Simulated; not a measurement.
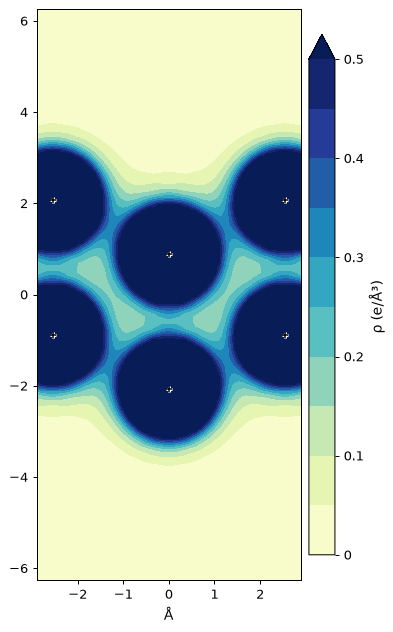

The valence electron density on a plane through atoms (crosses mark nuclei in the plane).

Computed with an electronic-structure code, DFT PBE, scalar-relativistic, plane waves, PAW.

Candidates:
A. Pb, a = 5.04 Å, b = 5.04 Å, c = 5.04 Å, α = 90.00°, β = 90.00°, γ = 90.00°. Space group Fm-3m.
B. Au (slab), a = 2.94 Å, b = 4.16 Å, c = 19.41 Å, α = 90.00°, β = 90.00°, γ = 90.00°. 
C. LaSi3Ir, a = 4.30 Å, b = 4.30 Å, c = 9.90 Å, α = 90.00°, β = 90.00°, γ = 90.00°. Space group I4mm; computed without spin polarisation.

Q: Which candidate gave the map?

A: Candidate B: Au on the (110) plane of the calculation cell, a cut from vacuum to vacuum, which holds Au. Au–Au (2.81 Å): ρ is about 0.33 e/Å³ halfway. Au–Au (2.95 Å): the density is about 0.23 e/Å³ at the midpoint.

Timing: 3 timed runs behind this needed 8.3 s to 2.8 min of wall time each, on 1 to 2 threads of Arm Neoverse V1. The hosts were shared with other jobs. The program was a development build.
